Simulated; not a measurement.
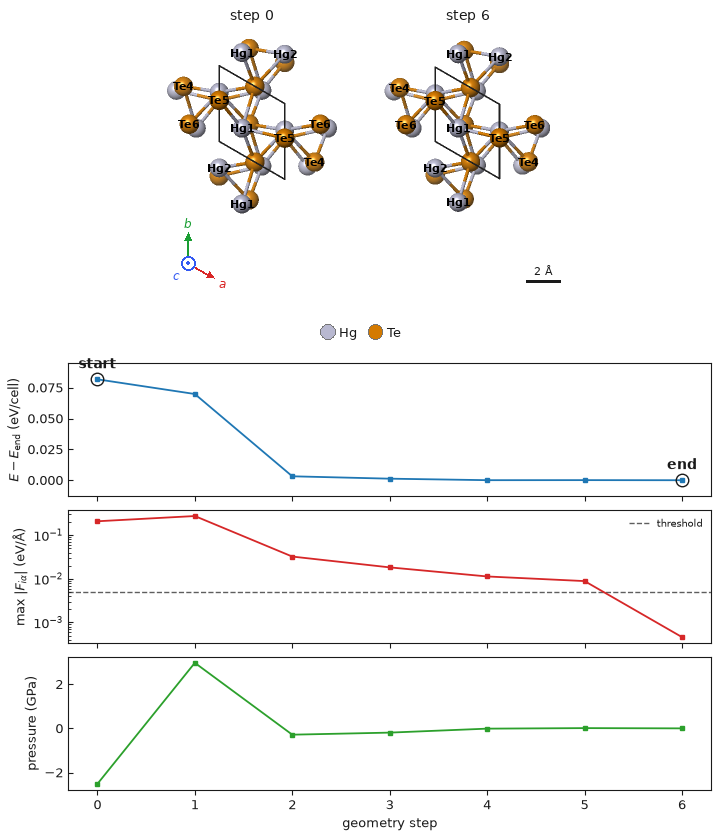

First and last geometry of a relaxation of crystalline HgTe (set up in P3_121), with the history of the run. The picture is a ball-and-stick view of the cell of the calculation, seen along the c axis.

Case: relaxed again under DFT LDA, scalar-relativistic, plane waves, PAW.

Level of theory: DFT LDA, scalar-relativistic, plane waves, PAW.

Input file:
```yaml
crystal:
  lattice:
    - [4.523386069, 0.0, 0.0]
    - [-2.2616930345, 3.9173672468, 0.0]
    - [0.0, 0.0, 10.2529969844]
  atoms:
    - { symbol: Hg, position: [0.3486036533, 0.3486036533, 0.0] }
    - { symbol: Hg, position: [0.0, 0.6513963467, 0.6666666667] }
    - { symbol: Hg, position: [0.6513963467, 0.0, 0.3333333333] }
    - { symbol: Te, position: [0.4563114311, 0.4563114311, 0.5] }
    - { symbol: Te, position: [0.0, 0.5436885689, 0.1666666667] }
    - { symbol: Te, position: [0.5436885689, 0.0, 0.8333333333] }
basis:
  ecutwfc: 420
kpoints:
  mp_grid: { grid: [12, 12, 4] }
hamiltonian:
  xc: lda
scf:
  occupations: { method: gaussian, width: 0.02 }
output:
  forces: true
  stress: true
  eigenvalues: true
relax:
  adjacent_minimum: "off"
  f_tol: 0.005
  max_steps: 50
  cell: { stress_tol: 0.05 }
```

Command:
```bash
dft run input.yaml --threads 1 --pin off --max-ram 2560MiB --backend cpu --events-out ev --progress --plain --runs-dir out
```

> Did the run converge, and what did it change?

The run was cut off at its time limit before it had confirmed the relaxation, so the last structure need not be the relaxed one. The energy falls by 81.7 meV per cell of the calculation in 6 geometry steps. The largest force component goes from 0.21 to 0.00046 eV/Å. Pressure: −2.52 GPa at the start and 0.00 GPa at the end. The largest moves relative to the cell, 0.044 Å, are those of Hg1, Hg2 and Hg3. Hg2 goes along −b. Largest moves by element: Hg 0.044 Å, Te 0.024 Å. Cell: a = b 4.523 → 4.437 Å (−1.9 %), c 10.253 → 10.063 Å (−1.9 %). Volume −5.6 %. Near-neighbour distances that change, for instance: Hg1–Te5 3.127 → 3.037 Å, Hg1–Te5 (another image) 2.753 → 2.721 Å. The space group stays P3_121 (No. 152). Cost: 6.6 min on 1 thread of Intel(R) Xeon(R) Platinum 8259CL CPU @ 2.50GHz (Skylake/Cascade Lake) (shared host), peak memory 0.89 GiB.

```csv
step,"E − E(0), meV/atom","largest force component, eV/Å","pressure, GPa","volume, Å³/atom"
0,0.00,0.2091,-2.52,30.280
1,-1.98,0.2757,2.97,27.272
2,-13.09,0.0324,-0.29,28.808
3,-13.41,0.0183,-0.19,28.737
4,-13.62,0.0113,-0.01,28.570
5,-13.61,0.0089,0.01,28.609
6,-13.62,0.0005,0.00,28.593
```
